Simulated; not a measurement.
## NaI: band-structure calculation

- system: NaI (Fm-3m, 2 atoms in the cell)
- method: DFT PBE, spin-orbit coupling, plane waves, PAW

The structure derives from an entry of the Crystallography Open Database. Figures and captions count atoms from 1; the log counts them from 0 in places.

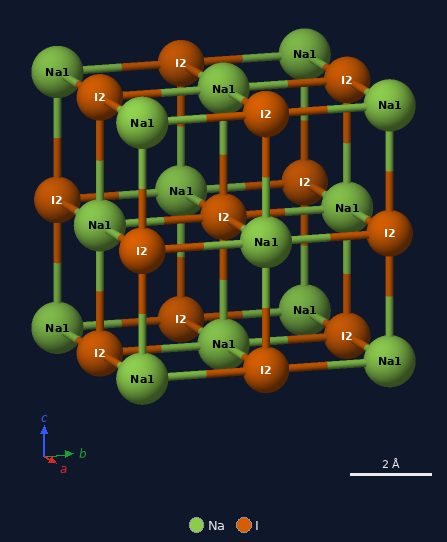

The structure as given in the input (ball-and-stick view of the cell 4 times as large as that of the calculation, set on its symmetry axes, seen slightly off an axis; atoms are numbered from 1 in the order of the input).

**Input file**
```yaml
crystal:
  lattice:
    - [0.0, 3.2640968622, 3.2640968622]
    - [3.2640968622, 0.0, 3.2640968622]
    - [3.2640968622, 3.2640968622, 0.0]
  atoms:
    - { symbol: Na, position: [0.0, 0.0, 0.0] }
    - { symbol: I, position: [0.5, 0.5, 0.5] }
basis:
  ecutwfc: 420
kpoints:
  mp_grid: { grid: [6, 6, 6] }
  band_path:
    path:
      - [[0.0, 0.0, 0.0], [0.5, 0.0, 0.5], [0.625, 0.25, 0.625]]
      - [[0.375, 0.375, 0.75], [0.0, 0.0, 0.0], [0.5, 0.5, 0.5], [0.5, 0.25, 0.75], [0.5, 0.0, 0.5]]
    npoints: 10
hamiltonian:
  xc: pbe
scf:
  occupations: { method: gaussian, width: 0.02 }
output:
  forces: true
  stress: true
  eigenvalues: true
  populations: true
  dos: { projected: true, de: 0.02 }
  bader: false
  write_density: true
  write_potential: true
  elf: true
  volumetric_format: npy
magnetization:
  noncollinear: true
  spin_orbit: true
```

Run as:
```bash
dft run input.yaml --threads 1 --pin off --max-ram 2560MiB --backend cpu --events-out ev --progress --plain --runs-dir out
```

**The program's output**
```
Engine: dft, x86_64-unknown-linux-gnu
Pseudopotentials: kind: paw_fr
Pseudopotential: Na, paw_fr, valence charge 9, recommended cutoff 420 eV (normal), Na.paw#standard-fr
Pseudopotential: I, paw_fr, valence charge 17, recommended cutoff 420 eV (normal), I.paw#standard-fr
Functional definition: PBE
  parameter kappa = 0.804
  parameter beta = 0.06672455060314922
  exchange = pbe_x(kappa = kappa, mu = beta*pi^2/3)
  correlation = pbe_c(beta = beta)
non-collinear run that drives no moment, with spin-orbit: no starting moment large enough to seed its density (crystal.atoms[].spin), no starting occupations that ask for one, no magnetisation constraint and no magnetic field, so the semilocal B_xc is pinned to zero
Crystal: 2 atoms, lattice volume = 69.554 Å³
Basis set: ecut = 420 eV, 1363 PW (Γ), exchange–correlation on 64×64×64 points (8 copies of the dense FFT grid, shifted against one another)
Bands: 34, of which v1, the nominal top of the filled ones, is band 26 counted from 1 (25 counted from 0)
Symmetry: 48 space group operations + 48 with time reversal
Magnetic group: BNS 225.117 (UNI 1619), of the structure as read, at distance tolerance 4.1e-5 Å
k-points: 16 of 216
Projection manifold: j_resolved (fully-relativistic pseudo-atomic orbitals)
Non-local potential: Na, projectors of the file, l = 0: 3, l = 1: 4, l = 2: 2
Non-local potential: I, projectors of the file, l = 0: 2, l = 1: 4, l = 2: 4, l = 3: 4
PAW form: soft (Blöchl's): semilocal exchange-correlation on the pseudo side does not see the compensation charge
PAW one-centre angular grid: Na, 110 points (default); XC on 185 of its mesh's 2595 points in the sphere
PAW one-centre angular grid: I, 590 points (default); XC on 96 Gauss nodes
Initial density: superposition of atomic densities (chi_scale 0.1, normalization cell, long waves kept (reshape's long-wave potential 0.00 eV rms))
Initial wavefunctions: pseudopotential atomic-orbital guess
Functional: x = pbe(κ = 0.804, μ = 0.2195149727645171), c = pbe(β = 0.06672455060314922)
SCF iter   1: F=—  HF=-9006.039259 eV  |F-HF|=—  |Δ(HF+E_count)|=         —  Δρ=5.54e-2  dr2=2.12e0  dr2_m=0.00e0 (ungated)  ethr=3.10e-3  |M|=0.00e0 ∫|m|=0.00e0 μB  |m|>n=0.0e0 m-floor=0.0e0 τ_xc=0.0e0  β_m=0.30  ⟨swp⟩=11.8  Hψ=1682  notcnv=0
preconditioner: auto → none  [insulator: Δε(μ)=2.150 eV  Ē_g=9.734 eV  σ=0.020 eV  W_gap=1.00  n_scr=14 (ndim 8)  ℏωp=12.6 eV  f_vac=0.011  D(μ)=0.00/eV (n_scr^D=0)  ε∞_Penn≈2.7]
SCF iter   2: F=—  HF=-9005.170314 eV  |F-HF|=—  |Δ(HF+E_count)|=   8.69e-1  Δρ=2.72e-2  dr2=4.93e-1  dr2_m=0.00e0 (ungated)  ethr=3.10e-3  |M|=0.00e0 ∫|m|=0.00e0 μB  |m|>n=0.0e0 m-floor=0.0e0 τ_xc=0.0e0  β_m=0.42  ⟨swp⟩=3.0  Hψ=528  notcnv=0  defer=52
SCF iter   3: F=—  HF=-9004.942720 eV  |F-HF|=—  |Δ(HF+E_count)|=   2.28e-1  Δρ=5.39e-3  dr2=1.96e-2  dr2_m=0.00e0 (ungated)  ethr=1.89e-3  |M|=0.00e0 ∫|m|=0.00e0 μB  |m|>n=0.0e0 m-floor=0.0e0 τ_xc=0.0e0  β_m=0.61  ⟨swp⟩=3.0  Hψ=487  notcnv=0  defer=52
SCF iter   4: F=—  HF=-9004.940516 eV  |F-HF|=—  |Δ(HF+E_count)|=   2.20e-3  Δρ=1.27e-3  dr2=1.19e-3  dr2_m=0.00e0 (ungated)  ethr=7.53e-5  |M|=0.00e0 ∫|m|=0.00e0 μB  |m|>n=0.0e0 m-floor=0.0e0 τ_xc=0.0e0  β_m=0.59  ⟨swp⟩=3.1  Hψ=527  notcnv=0  defer=52
SCF iter   5: F=—  HF=-9004.940597 eV  |F-HF|=—  |Δ(HF+E_count)|=   8.06e-5  Δρ=2.75e-4  dr2=4.11e-5  dr2_m=0.00e0 (ungated)  ethr=4.59e-6  |M|=0.00e0 ∫|m|=0.00e0 μB  |m|>n=0.0e0 m-floor=0.0e0 τ_xc=0.0e0  β_m=0.80  ⟨swp⟩=2.0  Hψ=396  notcnv=0  defer=52
SCF iter   6: F=—  HF=-9004.940630 eV  |F-HF|=—  |Δ(HF+E_count)|=   3.34e-5  Δρ=2.12e-5  dr2=2.78e-7  dr2_m=0.00e0 (ungated)  ethr=1.58e-7  |M|=0.00e0 ∫|m|=0.00e0 μB  |m|>n=0.0e0 m-floor=0.0e0 τ_xc=0.0e0  β_m=0.82  ⟨swp⟩=2.0  Hψ=365  notcnv=0  defer=52
SCF iter   7: F=-9004.940630 eV  HF=-9004.940630 eV  |F-HF|=1.39e-8  |Δ(HF+E_count)|=   1.08e-7  Δρ=3.26e-6  dr2=5.22e-9  dr2_m=0.00e0 (ungated)  ethr=3.85e-10  |M|=0.00e0 ∫|m|=0.00e0 μB  |m|>n=0.0e0 m-floor=0.0e0 τ_xc=0.0e0  ⟨swp⟩=17.6  Hψ=2176  notcnv=0
SCF 1 converged in 7 iterations: F = -9004.940630 eV  dr2 = 5.22e-9
  greatest PAW one-centre occupation: 0.999 electrons in one spin orbital (limit 2), on the Na atom at site 0 (counted from 0), in its partial waves of l = 0
```

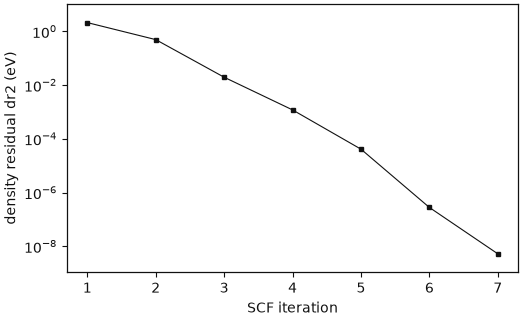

Convergence of the self-consistent field: density residual dr2 against the SCF iteration. The residual falls at every step.

```
NSCF: frozen V_eff on 62 k-points
SCF converged after 7 iterations
Magnetization: |M| = 0.0000 μB,  M = (+0.0000, +0.0000, +0.0000) μB
Absolute magnetization: 0.0000 μB (∫|m|)
  site 0: m = (+0.0000, +0.0000, +0.0000) μB, |m| = 0.0000 μB  (R = 1.35 Å)
  site 1: m = (+0.0000, +0.0000, +0.0000) μB, |m| = 0.0000 μB  (R = 1.35 Å)
Free energy (F): -9004.940630 eV
Harris-Foulkes:  -9004.940630 eV  (|F-HF|=1.39e-8)
Internal energy: -9004.940630 eV  (E = F + TS)
E sigma→0 (E₀):  -9004.940630 eV
Fermi energy:    4.759440 eV
--- Per-component energies (eV) ---
  E_band       = -619.611712
  E_kinetic    = 309.845723
  E_local      = -3383.643827  (includes V_loc(G=0)·N_el)
  E_nonlocal   = 25.741073
  E_hartree    = 1533.017214
  E_xc         = -167.315882
  E_vxc        = -178.977379  (∫ρ·V_xc dr)
  E_paw        = -5083.893317  (= ΣΔE_a)
  E_vpaw       = -458.612908  (= ΣTr[D̂ρ^β])
  E_aug_tail   = -0.000046  (compensation charges beyond the density's cutoff)
  E_ewald      = -2238.691568
  E_smearing   = -0.000000  (= −TS)
  E_closure    = 0.000000  (closes the sum)
  Σ components = -9004.940630   (vs F -9004.940630, Δ=0.00e0)
--- Forces (eV/Å), atoms counted from 1 ---
  atom   1  Na     0.00000000     0.00000000    -0.00000000
  atom   2  I      0.00000000    -0.00000000    -0.00000000
  max |Σ_I F_I| component: 9.26e-29 eV/Å
--- Stress (GPa, compression-positive) ---
        0.029859       0.000000       0.000000
       -0.000000       0.029859      -0.000000
        0.000000      -0.000000       0.029859
  P = ⅓ Tr σ = 0.0299 GPa (0.299 kbar)
--- Band table (eV; the first three rows and the last of 16) ---
  k-point 0: bands = ["-47.7523", "-47.7523", "-41.1914", "-41.1914", "-41.1914", "-41.1914", "-39.4804", "-39.4804", "-39.4804", "-39.4804", "-39.4784", "-39.4784", "-19.7846", "-19.7846", "-19.6059", "-19.6059", "-19.6059", "-19.6059", "-8.1312", "-8.1312", "2.0655", "2.0655", "3.1382", "3.1382", "3.1382", "3.1382", "6.3806", "6.3806", "10.7506", "10.7506", "10.7506", "10.7506", "10.7820", "10.7820"]
  k-point 1: bands = ["-47.7523", "-47.7523", "-41.1914", "-41.1914", "-41.1914", "-41.1914", "-39.4804", "-39.4804", "-39.4804", "-39.4804", "-39.4784", "-39.4784", "-19.7850", "-19.7850", "-19.6067", "-19.6067", "-19.6060", "-19.6060", "-8.0627", "-8.0627", "1.7453", "1.7453", "2.6856", "2.6856", "3.0623", "3.0623", "7.1801", "7.1801", "10.2553", "10.2553", "10.9250", "10.9250", "10.9520", "10.9520"]
  k-point 2: bands = ["-47.7522", "-47.7522", "-41.1914", "-41.1914", "-41.1914", "-41.1914", "-39.4804", "-39.4804", "-39.4803", "-39.4803", "-39.4783", "-39.4783", "-19.7859", "-19.7859", "-19.6083", "-19.6083", "-19.6061", "-19.6061", "-7.9179", "-7.9179", "0.9711", "0.9711", "2.3498", "2.3498", "2.9210", "2.9210", "7.8769", "7.8769", "10.4908", "10.4908", "10.5121", "10.5121", "10.6799", "10.6799"]
  k-point 15: bands = ["-47.7522", "-47.7522", "-41.1914", "-41.1914", "-41.1913", "-41.1913", "-39.4803", "-39.4803", "-39.4803", "-39.4803", "-39.4783", "-39.4783", "-19.7867", "-19.7867", "-19.6085", "-19.6085", "-19.6076", "-19.6076", "-7.7634", "-7.7634", "0.9466", "0.9466", "1.7597", "1.7597", "2.1420", "2.1420", "8.1152", "8.1152", "9.3183", "9.3183", "11.2426", "11.2426", "11.4066", "11.4066"]
--- Löwdin populations: 2 sites ---
  site symbol       q [e]
     0     Na      8.3648
     1      I     17.5951
  spilling = 0.001544 (of n_electrons = 26.000000)
```

**File populations.tsv**
```
# site	symbol	l	j	q
# orbitals = lowdin
# n_electrons = 26.000000
# spilling = 0.001544
0	Na	0_2S	0.5	1.997307
0	Na	0_3S	0.5	0.367885
0	Na	1_2P	0.5	1.999870
0	Na	1_2P	1.5	3.999689
1	I	0_5S	0.5	1.914503
1	I	1_5P	0.5	1.910843
1	I	1_5P	1.5	3.770089
1	I	2_4D	1.5	3.999873
1	I	2_4D	2.5	5.999787
```

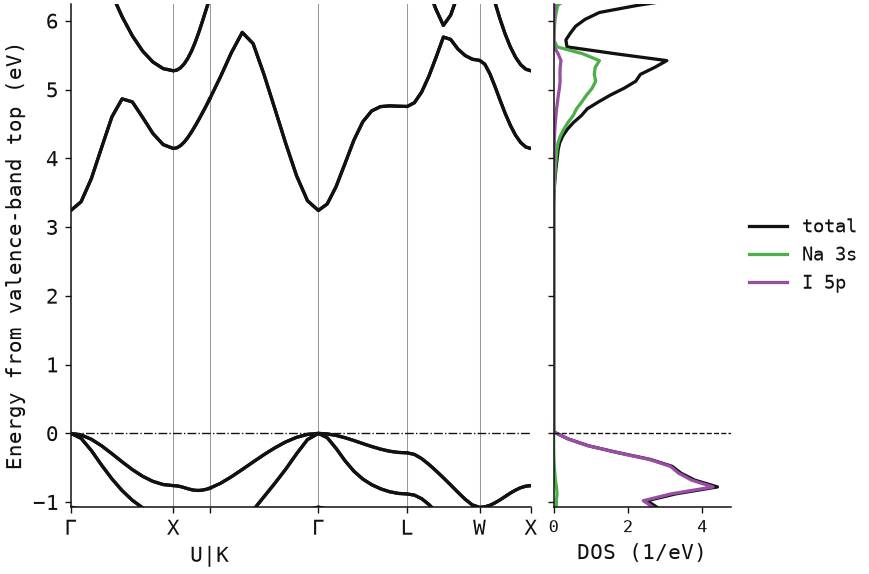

Band structure along Γ–X–U|K–Γ–L–W–X and density of states (projected on Löwdin-orthogonalised atomic shells), with energies from the valence-band top. There is a gap of 3.24 eV on this path, direct, at Γ.

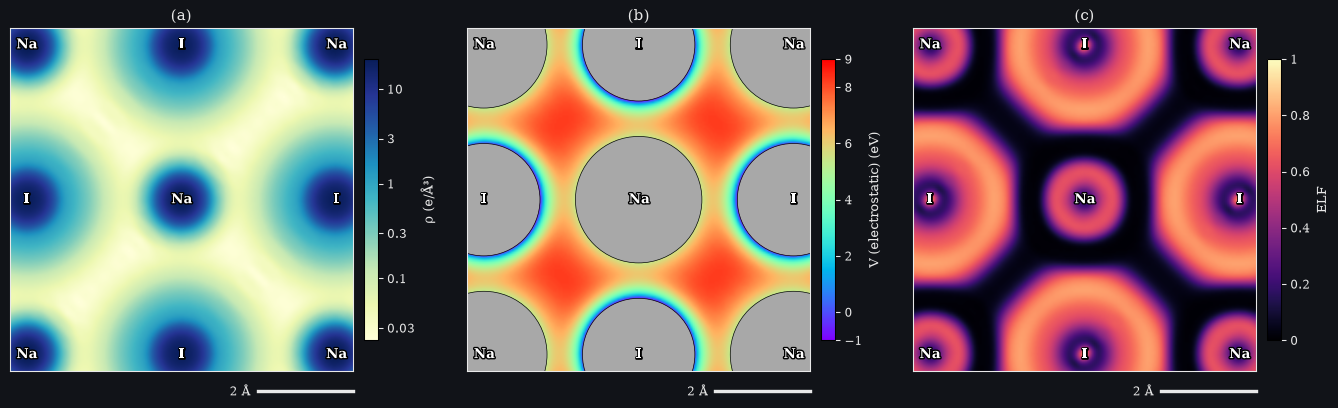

(a) valence electron density; (b) electrostatic potential (local pseudopotential plus Hartree) felt by an electron; (c) ELF on the (100) plane of the conventional cell. Grey discs, where drawn, cover atomic cores. Atoms in the plane: Na and I. Na–I (3.26 Å): ρ is about 0.12 e/Å³ halfway, with its minimum of 0.06 e/Å³ about 1.2 Å from Na; the ELF is about 0.65 at the midpoint (ionic bonding with no shared pair). Away from the nuclei the density in this plane falls to 0.02 e/Å³ at its lowest. The strong features right at Na lie inside the PAW spheres (semicore, d or f shells) and say nothing about bonding. Outside the cores the potential energy rises away from the atoms and is highest about 2.3 Å from the nearest atoms; outside the discs it spans about 9 eV, and its zero is arbitrary. In a PAW calculation such maps are meaningful between the atoms, not at the nuclei.

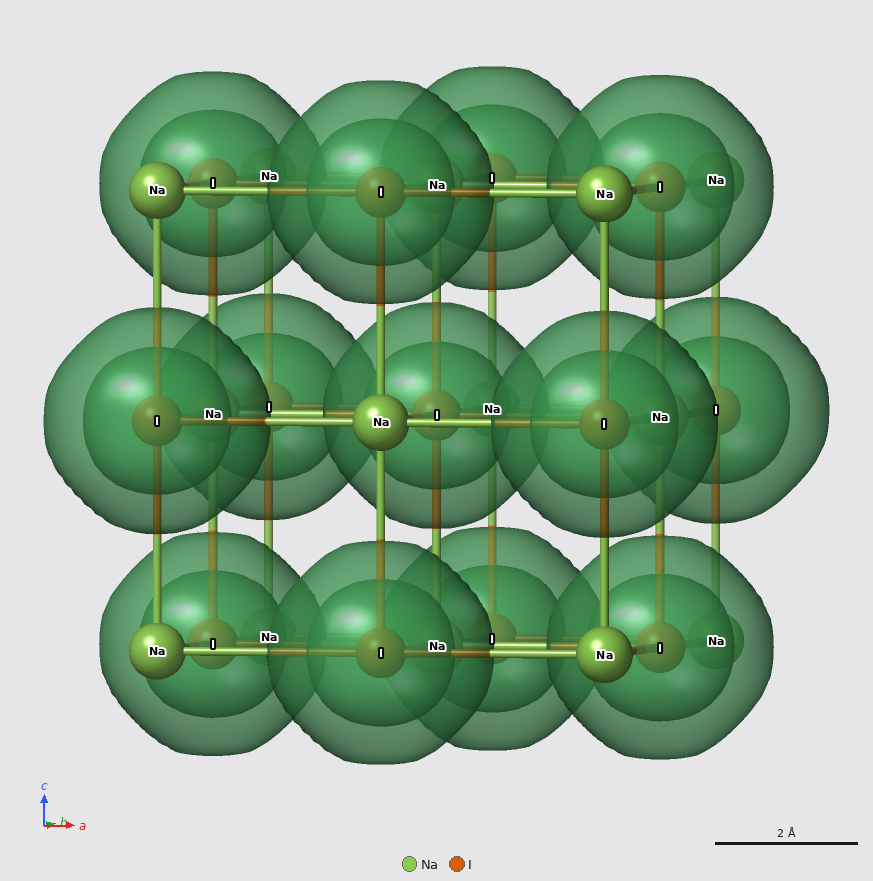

Isosurface of the electron localisation function at 0.7 (green), seen at an oblique angle. Only the valence region is drawn (cores and ρ < 0.01 e/Å³ removed). Sticks mark near contacts. The outline is the cell set on symmetry axes. Values along some short contacts: Na–I (3.26 Å): the ELF is about 0.65 at the midpoint (two separate closed shells).

**Results in brief**

```csv
quantity,value
outcome,converged
space group (tolerance 0.01 Å),Fm-3m (225)
electrons treated,26
free energy,−9004.9406 eV
Fermi energy,4.759 eV
gap on the k-point mesh,3.24 eV
gap on the band path,3.24 eV
net moment of the cell,0.00 μB
integrated absolute moment,0.00 μB
pressure,0.03 GPa
largest force (length of the vector),under 0.001 eV/Å
hardware,"1 thread of an x86-64 CPU, shared host"
wall time,64 s (CPU time 33 s; the host was busy)
peak memory,0.55 GiB
```
